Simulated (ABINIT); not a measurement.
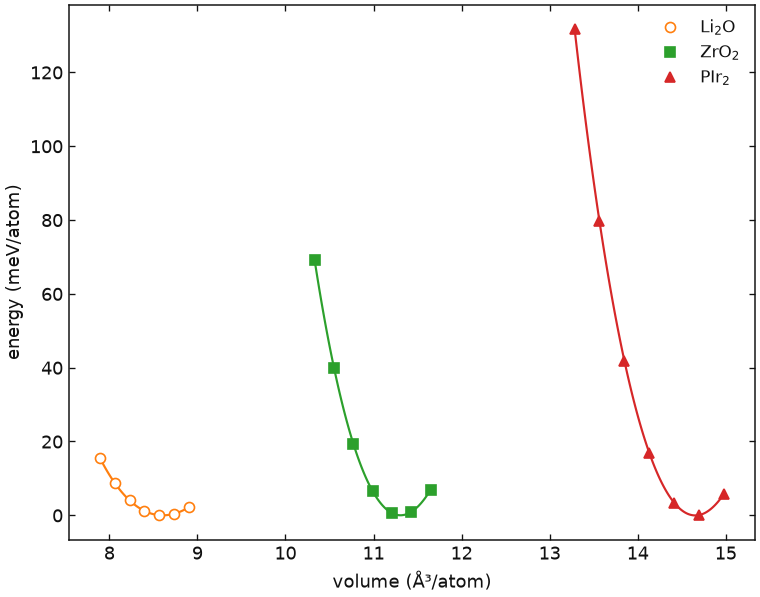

**Figure.** Energy against volume, with one curve for each compound, for Li₂O, PIr₂ and ZrO₂ (all in space group Fm-3m (No. 225)).

Settings that differ: Li2O: wave cutoff 626 eV, k mesh 10×10×10; ZrO2: wave cutoff 626 eV, k mesh 9×9×9; PIr2: wave cutoff 544 eV, k mesh 8×8×8.

The fitted equilibrium volumes, smallest first, are Li₂O 8.607, ZrO₂ 11.306, PIr₂ 14.654 Å³/atom. The fitted bulk moduli, smallest first, are Li₂O 72.7, ZrO₂ 225.4, PIr₂ 271.1 GPa.

Method: plane-wave DFT, no spin polarisation; energies at scaled volumes of the given cell, shape and fractions fixed, counted from the fit's minimum, third-order Birch-Murnaghan fit (ABINIT 10.8.3). Level: revPBE.

```
       setting             value
   occupations       Fermi–Dirac
smearing width           0.05 eV
    potentials  JTH PAW PBE v2.0
```

Limits of the calculation: pressures at fixed basis lie under the slope of the energies.

Input of one of the runs behind the figure:
```
# Datasets: one volume each
ndtset 7
getwfk -1
scalecart1 3*0.9795861087
scalecart2 3*0.9864848297
scalecart3 3*0.9932883884
scalecart4 3*1.0000000000
scalecart5 3*1.0066227096
scalecart6 3*1.0131594038
scalecart7 3*1.0196128224

# Pseudopotentials
pp_dirpath "./"
pseudos "Zr.GGA_PBE-JTH.xml, O.GGA_PBE-JTH.xml"

# Structure
acell 3*1.0
rprim
     0.0000000000     4.8094903812     4.8094903812
     4.8094903812     0.0000000000     4.8094903812
     4.8094903812     4.8094903812     0.0000000000
ntypat 2
znucl 40 8
natom 3
typat 1 2 2
xred
     0.0000000000     0.0000000000     0.0000000000
     0.7500000000     0.7500000000     0.7500000000
     0.2500000000     0.2500000000     0.2500000000

# Plane-wave basis
ecut 23.0
pawecutdg 45.0

# k points
kptopt 1
ngkpt 9 9 9
nshiftk 1
shiftk 0.0 0.0 0.0

# Exchange and correlation
ixc 14

# Bands and occupations
nband 16
occopt 3
tsmear 0.05 eV

# SCF cycle
nstep 100
tolvrs 1.0e-9

# Output
iomode 3
prtwf 1
prtden 0
prteig 0
prtebands 0
enunit 2
```

Command:
```bash
abinit run.abi > log 2>&1
```

Cost: 3 timed runs behind this (revPBE equation of state; inputs of 3 atoms) needed 94 s to 3.1 min of wall time each, on one thread of Arm Neoverse V1 or Arm Neoverse V2. The hosts were shared, so the times are rough.
